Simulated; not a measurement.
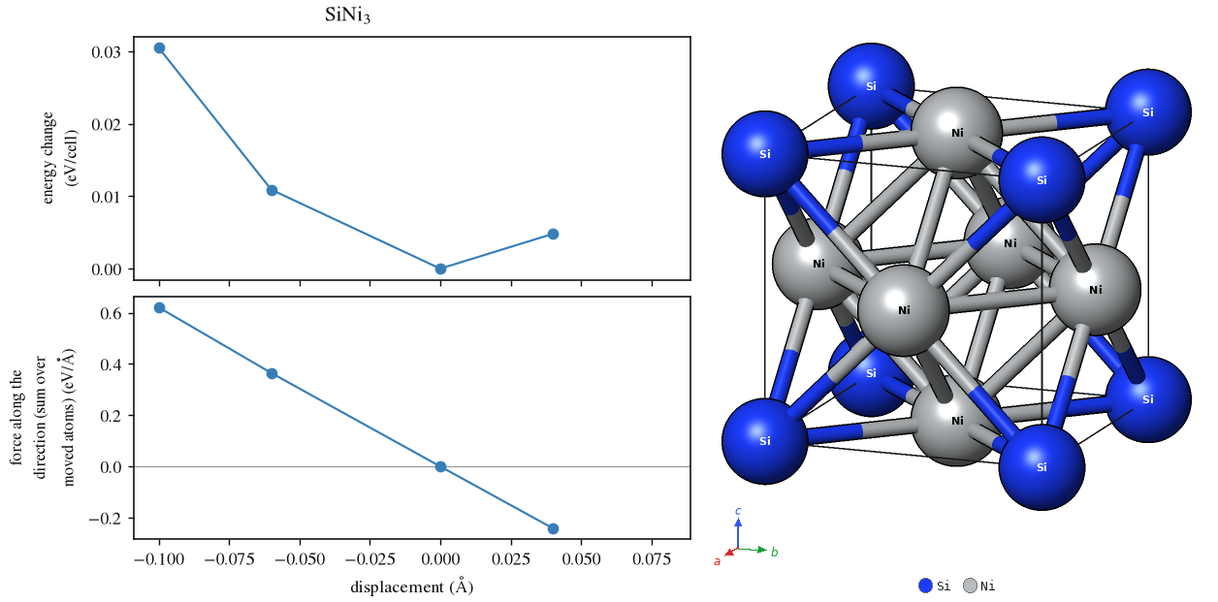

Plotted: energy change and force along the direction (sum over moved atoms) against displacement for SiNi₃, space group Pm-3m (No. 221). The cell is drawn beside the plot.

The given structure:
```xyz
4
Lattice="3.4612 0.0000 0.0000 0.0000 3.4612 0.0000 0.0000 0.0000 3.4612" Properties=species:S:1:pos:R:3 pbc="T T T"
Si    0.0000    0.0000    0.0000
Ni    0.0000    1.7306    1.7306
Ni    1.7306    0.0000    1.7306
Ni    1.7306    1.7306    0.0000
```

Calculation: one atom of a crystal moved along a line, all else fixed, by plane-wave density functional theory with PAW datasets, free energies less that of the undisturbed cell; scalar-relativistic. Level: PBEsol, no spin polarisation.

- wave cutoff: 420 eV
- k mesh: 14×14×14
- occupations: Gaussian
- smearing width: 0.15 eV
- k shift: (0, 0, 0) (mesh steps)
- start: relaxed
- moved atom: 1
- direction: (0, −0.7071, −0.7071) (Cartesian unit vector)

The point at displacement 0.08 Å is left out of the plot. What does the calculation give there?

```
displacement (Å)  energy change (eV/cell)  force along the direction (sum over moved atoms) (eV/Å)
            0.08                   0.0194                                                    -0.49
```

Note: no spin polarisation, a magnetic state may lie lower.

Run times: 5 of the runs behind this (PBEsol single point; inputs of 4 atoms) took 14 to 51 s of wall time each (median 48 s), on one thread of Intel Xeon Platinum 8259CL (Skylake/Cascade Lake). Launch command: `dft run input.yaml --threads 1 --pin off --max-ram 2560MiB --backend cpu --events-out ev --progress --plain --runs-dir out`. The hosts were shared, so the times are rough. The program was a development build.
